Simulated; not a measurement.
# A series of single points on Bi2Te2S

System: Bi2Te2S (R-3m, 5 atoms in the cell).
Method: Kohn-Sham DFT of a periodic cell, PBE, built-in PAW, no spin polarisation.

The 5 runs differ only in the geometry, by an even scaling of the cell at fixed fractional positions. The structure derives from an entry of the Crystallography Open Database.

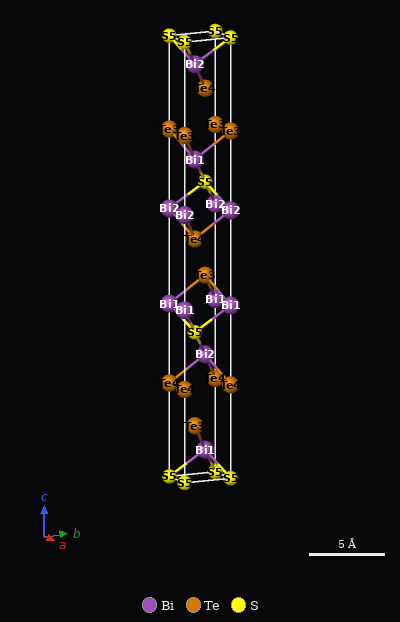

Figure 1. The structure of run 3 (ball-and-stick view of the cell 3 times as large as that of the calculation, set on its symmetry axes, seen slightly off an axis; atoms are numbered from 1 in the order of the input).

### Input of run 3
```yaml
crystal:
  lattice:
    - [2.1482000701, 1.2402638887, 9.9563201706]
    - [-2.1482000701, 1.2402638887, 9.9563201706]
    - [0.0, -2.4805277775, 9.9563201706]
  atoms:
    - { symbol: Bi, position: [0.392, 0.392, 0.392] }
    - { symbol: Bi, position: [0.608, 0.608, 0.608] }
    - { symbol: Te, position: [0.788, 0.788, 0.788] }
    - { symbol: Te, position: [0.212, 0.212, 0.212] }
    - { symbol: S, position: [0.0, 0.0, 0.0] }
hamiltonian:
  xc: pbe
  pseudopotentials: { kind: paw }
kpoints:
  mp_grid: { grid: [7, 7, 7] }
scf:
  occupations: { method: fermi_dirac, width: 0.05 }
output:
  forces: true
  stress: true
  eigenvalues: true
```

Command:
```bash
dft run input.yaml --threads 2 --pin off --max-ram 5120MiB --backend cpu --events-out ev --progress --plain --runs-dir out
```

Run 4 differs from it as follows:
```diff
-    - [2.1482000701, 1.2402638887, 9.9563201706]
-    - [-2.1482000701, 1.2402638887, 9.9563201706]
-    - [0.0, -2.4805277775, 9.9563201706]
+    - [2.1770384115, 1.2569137129, 10.089978001]
+    - [-2.1770384115, 1.2569137129, 10.089978001]
+    - [0.0, -2.5138274258, 10.089978001]
```

### Results, with one run withheld

```csv
run,volume per atom (Å³),"free energy per atom, from the lowest run given (meV)",pressure (GPa),gap on the mesh (eV)
1,30.533,4.36,1.70,0.16
2,31.183,0.00,0.47,0.19
3,31.832,0.33,−0.62,0.21
4,33.132,?,?,?
5,34.431,39.23,−3.93,0.29
```

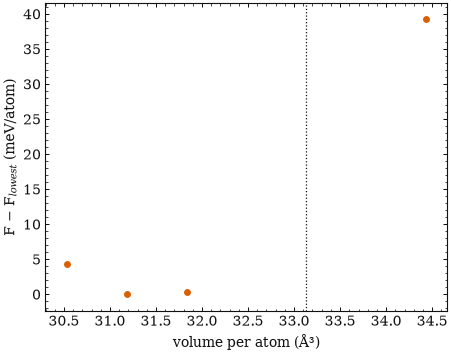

Figure 2. Free energy per atom of the runs given; the dotted line marks run 4.

Fit the runs given and predict run 4.

A quadratic polynomial in V^(−2/3) (the Birch–Murnaghan form), fitted to the 4 runs given, misses them by at most 0.02 meV per atom. With x = V^(−2/3) − 0.09934 Å⁻², it reads F = 0.76964 − 2313.3 x + 1.1558e+06 x² (meV per atom). At run 4 it gives 12.98 meV per atom, and the run itself gives 13.11. The slope of the fit gives a pressure −dF/dV of −2.46 GPa there, and the run prints −2.46 GPa. The fit has its minimum at 31.462 Å³ per atom, where V d²F/dV² gives 52.7 GPa. Cell shape and fractional positions are held, so this is the stiffness under even scaling; the relaxed bulk modulus wasn't computed and can be far lower in a crystal of layers, chains or molecules like this one. The gap on the mesh goes, without turning, from 0.16 eV in run 1 to 0.29 eV in run 5; run 4 has 0.26 eV. These are gaps of this functional on this mesh, which can miss the band edges; they aren't the measured gap.

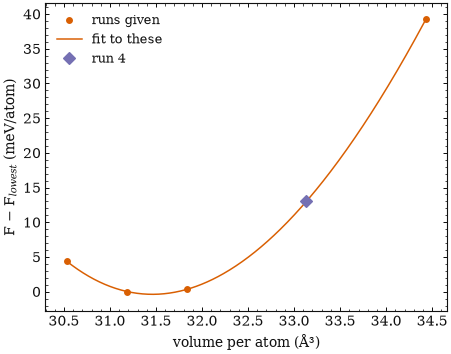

Figure 3. The fit and the withheld run.

### Output, shortened to warnings, some set-up lines, iterations and results (run 4)
```
Basis set: ecut = 420 eV, 3261 PW (Γ), FFT grids on a1−a3, a2−a3, a3, exchange–correlation on 60×60×144 points (8 copies of the dense FFT grid, shifted against one another)
Symmetry: 12 space group operations
k-points: 44 of 343
Initial density: superposition of atomic densities (neutral atoms: chi_scale 0, normalization atom), corrected by the library's trained network
[...]
SCF iter   1: F=—  HF=-39656.395435 eV  |F-HF|=—  |Δ(HF+E_count)|=         —  Δρ=1.34e-3  dr2=7.78e-3  ethr=1.77e-3  ⟨swp⟩=9.4  Hψ=8071  notcnv=0
SCF iter   2: F=—  HF=-39656.391847 eV  |F-HF|=—  |Δ(HF+E_count)|=   3.59e-3  Δρ=6.00e-4  dr2=1.13e-3  ethr=1.14e-5  ⟨swp⟩=2.0  Hψ=3288  notcnv=0  defer=5
SCF iter   3: F=—  HF=-39656.392030 eV  |F-HF|=—  |Δ(HF+E_count)|=   1.82e-4  Δρ=3.54e-4  dr2=2.42e-4  ethr=1.67e-6  ⟨swp⟩=2.0  Hψ=1997  notcnv=0  defer=5
SCF iter   4: F=—  HF=-39656.392189 eV  |F-HF|=—  |Δ(HF+E_count)|=   1.60e-4  Δρ=1.87e-4  dr2=9.37e-5  ethr=3.56e-7  ⟨swp⟩=2.9  Hψ=3207  notcnv=0  defer=5
SCF iter   5: F=—  HF=-39656.392263 eV  |F-HF|=—  |Δ(HF+E_count)|=   7.36e-5  Δρ=6.96e-5  dr2=1.22e-5  ethr=1.38e-7  ⟨swp⟩=2.0  Hψ=2160  notcnv=0  defer=5
SCF iter   6: F=—  HF=-39656.392271 eV  |F-HF|=—  |Δ(HF+E_count)|=   8.50e-6  Δρ=1.30e-5  dr2=4.65e-7  ethr=1.80e-8  ⟨swp⟩=2.0  Hψ=3254  notcnv=0  defer=5
SCF iter   7: F=-39656.392272 eV  HF=-39656.392272 eV  |F-HF|=2.34e-9  |Δ(HF+E_count)|=   4.23e-7  Δρ=4.62e-6  dr2=7.80e-8  ethr=1.47e-10  ⟨swp⟩=10.1  Hψ=8456  notcnv=0
SCF 1 converged in 7 iterations: F = -39656.392272 eV  dr2 = 7.80e-8
SCF converged after 7 iterations
Free energy (F): -39656.392272 eV
Harris-Foulkes:  -39656.392272 eV  (|F-HF|=2.34e-9)
Internal energy: -39656.392101 eV  (E = F + TS)
E sigma→0 (E₀):  -39656.392186 eV
Entropy (-TS):   -0.000171 eV (-0.034 meV/atom)
Fermi energy:    8.143049 eV
--- Per-component energies (eV) ---
  E_band       = -795.944576
  E_kinetic    = 1063.644502
  E_local      = -5975.821276  (includes V_loc(G=0)·N_el)
  E_nonlocal   = 530.572145
  E_hartree    = 2751.636478
  E_xc         = -646.411430
  E_vxc        = -581.217730  (∫ρ·V_xc dr)
  E_paw        = -31250.177156  (= ΣΔE_a)
  E_vpaw       = -1336.389713  (= ΣTr[D̂ρ^β])
  E_aug_tail   = -0.001212  (compensation charges beyond the density's cutoff)
  E_ewald      = -6129.834154
  E_smearing   = -0.000171  (= −TS)
  E_closure    = 0.000000  (closes the sum)
  Σ components = -39656.392272   (vs F -39656.392272, Δ=0.00e0)
--- Forces (eV/Å), atoms counted from 1 ---
  atom   1  Bi     0.00000000     0.00000000     0.47271599
  atom   2  Bi     0.00000000    -0.00000000    -0.47271599
  atom   3  Te     0.00000000    -0.00000000    -0.81325406
  atom   4  Te     0.00000000     0.00000000     0.81325406
  atom   5  S      0.00000000     0.00000000    -0.00000000
  max |Σ_I F_I| component: 1.11e-16 eV/Å
--- Stress (GPa, compression-positive) ---
       -2.185884       0.000000       0.000000
        0.000000      -2.185884      -0.000000
        0.000000      -0.000000      -3.013535
  P = ⅓ Tr σ = -2.4618 GPa (-24.618 kbar)
```

Notes: Spin–orbit coupling is left out, which matters for Bi.

Cost: 5 timed runs behind this (PBE single point; inputs of 5 atoms) took 7.9 to 9 s of wall time each (median 8.8 s), on 2 threads of AMD EPYC 7R43 (Zen 3). The hosts were shared, and the program was a development build.
